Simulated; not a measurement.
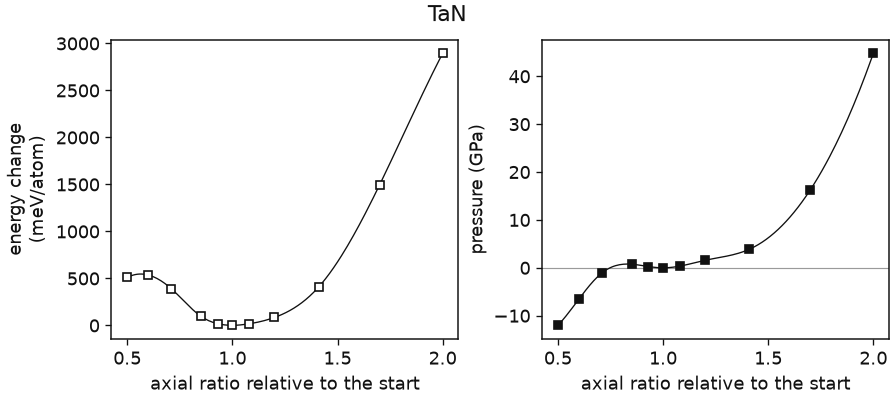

The plot gives the computed energy change and pressure against relative axial ratio for TaN, space group Fm-3m (No. 225).

Starting cell:
```yaml
crystal:
  lattice:
    - [0.00000, 2.18784, 2.18784]
    - [2.18784, 0.00000, 2.18784]
    - [2.18784, 2.18784, 0.00000]
  atoms:
    - { symbol: Ta, position: [0.50000, 0.50000, 0.50000] }
    - { symbol: N, position: [0.00000, 0.00000, 0.00000] }
```

Calculation: deformation of a crystal at fixed volume, lengths along the axis scaled against those across it, fractional coordinates fixed, by plane-wave density functional theory with PAW datasets, free energies less that of the undisturbed cell, pressure positive in compression; scalar-relativistic. Level: PBEsol, no spin polarisation.

wave cutoff 420 eV; k mesh 26×26×26; occupations Gaussian; smearing width 0.15 eV; k shift (0, 0, 0) (mesh steps); start relaxed; path trigonal; axis direction (0.5774, 0.5774, 0.5774) (Cartesian unit vector).

**Where does the curve of the energy change have its lowest point?**

The lowest computed point is at relative axial ratio 1.00 (0 meV/atom); the curve passes over a maximum at 0.60 (535 meV/atom) and turns down again towards the edge of the range.

**How does the pressure vary with relative axial ratio?**

It goes from −12.0 GPa at relative axial ratio 0.50 to 44.8 GPa at 2.00, not monotonically, and changes sign near 0.79.

The computed values:

| axial ratio relative to the start | energy change (meV/atom) | pressure (GPa) |
| --- | --- | --- |
| 0.50 | 509 | −12.0 |
| 0.60 | 535 | −6.5 |
| 0.71 | 389 | −1.1 |
| 0.85 | 97 | 0.7 |
| 0.93 | 17 | 0.2 |
| 1.00 | 0 | 0.0 |
| 1.08 | 17 | 0.3 |
| 1.20 | 84 | 1.6 |
| 1.41 | 407 | 3.9 |
| 1.70 | 1494 | 16.2 |
| 2.00 | 2894 | 44.8 |

Run times: 11 of the runs behind this (PBEsol single point; inputs of 2 atoms) needed 12 to 52 s of wall time each (median 26 s), on one thread of Arm Neoverse V1. Launch command: `dft run input.yaml --threads 1 --pin off --max-ram 2560MiB --backend cpu --events-out ev --progress --plain --runs-dir out`. The hosts were shared, and the program was a development build.
